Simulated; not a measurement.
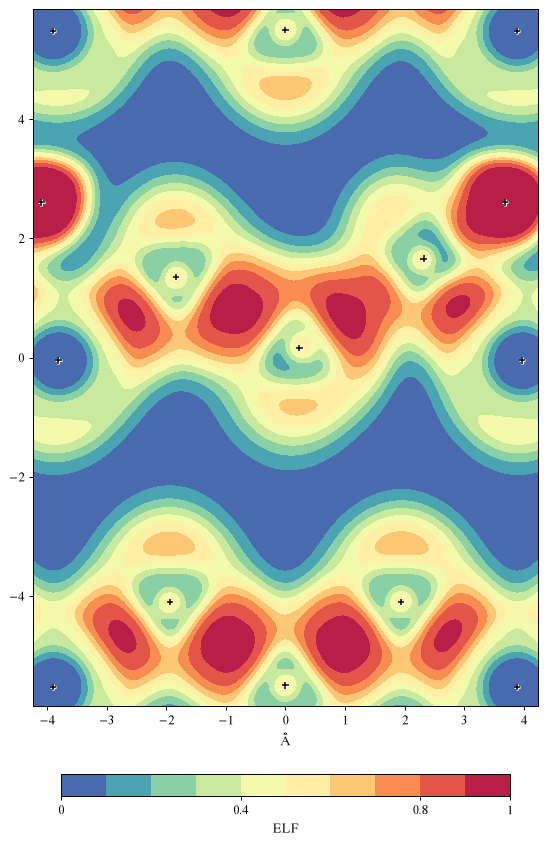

The electron localisation function on a plane through atoms (crosses mark nuclei in the plane).

Theory: DFT PBE, scalar-relativistic, plane waves, PAW.

Candidates:
A. Si14Ge2H (cell charge −1, with a compensating background) (cell with a defect), a = 7.78 Å, b = 7.78 Å, c = 7.78 Å, α = 60.00°, β = 60.00°, γ = 60.00°. 
B. ZrS, a = 5.23 Å, b = 5.23 Å, c = 5.23 Å, α = 90.00°, β = 90.00°, γ = 90.00°. Space group Fm-3m.
C. Zr8BS8 (cell with a defect), a = 7.39 Å, b = 7.39 Å, c = 7.39 Å, α = 60.00°, β = 60.00°, γ = 60.00°. Computed without spin polarisation.

### Which candidate gave the map?

Candidate A: Si14Ge2H on the (011̄) plane of the calculation cell, which holds Si, Ge and H. Si–H (1.66 Å): the ELF climbs to about 1 towards the hydrogen, as it does in any bond to H. Si–Ge (2.38 Å): the ELF peaks at about 0.90 between the atoms.

Wall-clock times: PBE cell relaxation (2 atoms), 16 s on one thread of Arm Neoverse V1; PBE relaxation (2 runs, 17 atoms), 59 s to 8.2 min each on 4 threads of virtual AMD Turin (Zen 5). Each time covers all that its run computed. The hosts were shared with other jobs. The program was a development build.
